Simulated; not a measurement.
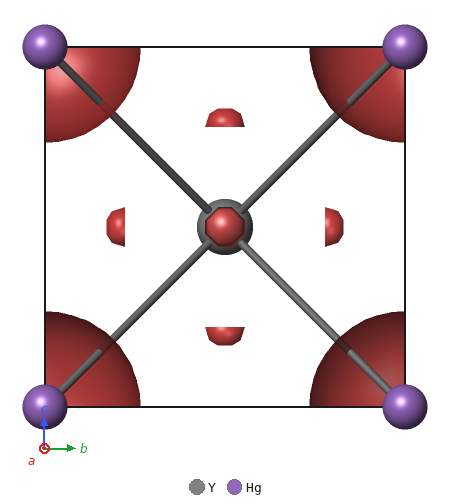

The picture shows: YHg. Density of the crystal less the sum of free-atom densities: red surfaces at −0.03, none at +0.03 e/Å³, in the conventional cell seen along the a axis (the regions close to the nuclei are left out). Cores are masked to 1.0 Å (Y) and 0.9 Å (Hg).

Space group Pm-3m.

All numbers below come from DFT PBEsol, scalar-relativistic, plane waves, PAW.

Core electrons are frozen (PAW), so the fields are smoothed inside the atomic spheres.

Input

```
crystal:
  lattice:
    - [3.68, 0.0, 0.0]
    - [0.0, 3.68, 0.0]
    - [0.0, 0.0, 3.68]
  atoms:
    - { symbol: "Y", position: [0.5, 0.5, 0.5] }
    - { symbol: Hg, position: [0.0, 0.0, 0.0] }
basis:
  ecutwfc: 420
  fft_grid_basis: typed
kpoints:
  mp_grid: { grid: [10, 10, 10] }
hamiltonian:
  xc: pbesol
  pseudopotentials: { kind: paw }
scf:
  occupations: { method: gaussian, width: 0.05 }
output:
  forces: true
  stress: true
  eigenvalues: true
  bader: true
  write_density: true
  volumetric_format: npy
  elf: true
```

Launched as:

```sh
dft run input.yaml --threads 1 --pin off --max-ram 2560MiB --backend cpu --events-out ev --progress --plain --runs-dir out
```

The picture shows the conventional cell (a = 3.68 Å, b = 3.68 Å, c = 3.68 Å, α = 90.00°, β = 90.00°, γ = 90.00°).

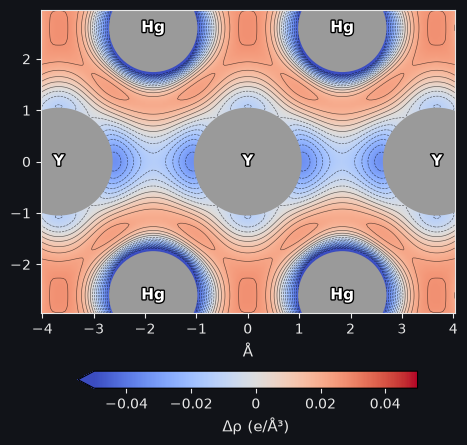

Also shown: a map on the (101̄) plane of the conventional cell, with grey discs over the atomic cores.

### What does the deformation density say about the bonding?

Hg–Y (3.19 Å): Δρ is +0.02 e/Å³ at the midpoint.
Over the whole cell, outside the masked cores, the largest gain, 0.03 e/Å³, lies 1.8 Å from a mercury nucleus, and the largest loss lies at the edge of the masked core of Hg.
The rearranged charge, half the integral of |Δρ|, is about 0.21 e an atom.

Run time: 12 s on 1 thread of Arm Neoverse V1, on a shared host, peak memory 0.34 GiB.
